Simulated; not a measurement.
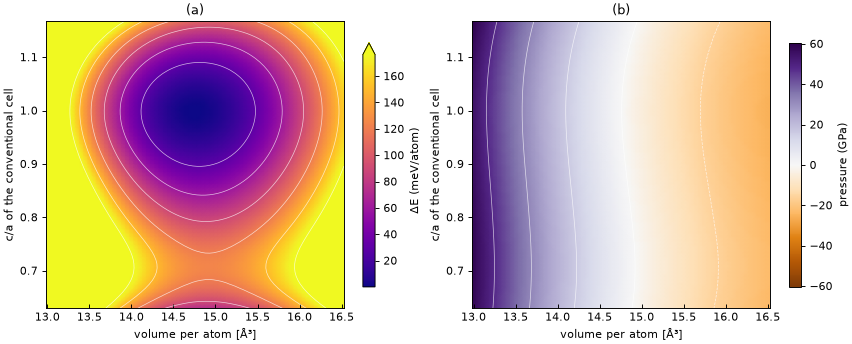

Pt (Fm-3m, No. 225; 1 atom in the cell). The energy is mapped over volume and the cell's shape. First axis: volume per atom. Second axis: c/a of the conventional cell. Nothing is relaxed (symmetry fixes all fractional coordinates). The scan uses a 7 × 9 grid. Points are written as (first, second). Energies are in meV/atom, from the lowest grid point. Theory: DFT LDA, scalar-relativistic, plane waves, PAW. Settings: cutoff 420 eV, k-mesh 22×22×22, gaussian smearing 0.15 eV, no spin polarisation.

Panel (a) is the energy and panel (b) the computed pressure on the same grid.

Drawn: a smooth colour map with a few white contour lines, one colour for all values above the top of the scale. Between grid points the surface is interpolated.

> How does the pressure vary over the map, and what is it at the lowest grid point?

It runs from −26 GPa at (16.53 Å³, 1.000) [fcc] to 60 GPa at (12.98 Å³, 1.167). At the lowest grid point, (14.76 Å³, 1.000) [fcc], it is 0 GPa. The pressure is minus the slope of the energy with volume, so it vanishes at the true minimum, which need not be a grid point.

```
c/a of the conventional cell ↓, volume per atom →  12.98  13.58  14.17  14.76  15.35  15.94  16.53
                                            1.167     60     37     18      4     −7    −16    −23
                                            1.080     56     33     15      1    −10    −18    −25
                                            1.000     55     32     14      0    −11    −19    −26
                                            0.926     56     33     15      1    −10    −19    −25
                                            0.857     57     34     16      2     −9    −18    −24
                                            0.793     58     35     17      3     −8    −17    −24
                                            0.734     59     36     18      3     −8    −16    −23
                                            0.680     59     36     18      3     −8    −16    −23
                                            0.629     58     35     17      3     −8    −17    −24
```

PAW datasets: the set soft_1.

Time and hardware: the run behind this took 5.1 min of wall time on one thread of Intel Xeon 6975P-C (Granite Rapids). The command was `dft run input.yaml --threads 1 --pin off --max-ram 2048MiB --backend cpu --events-out ev --progress --plain --runs-dir out`. The host was shared with other jobs. The program was a development build.
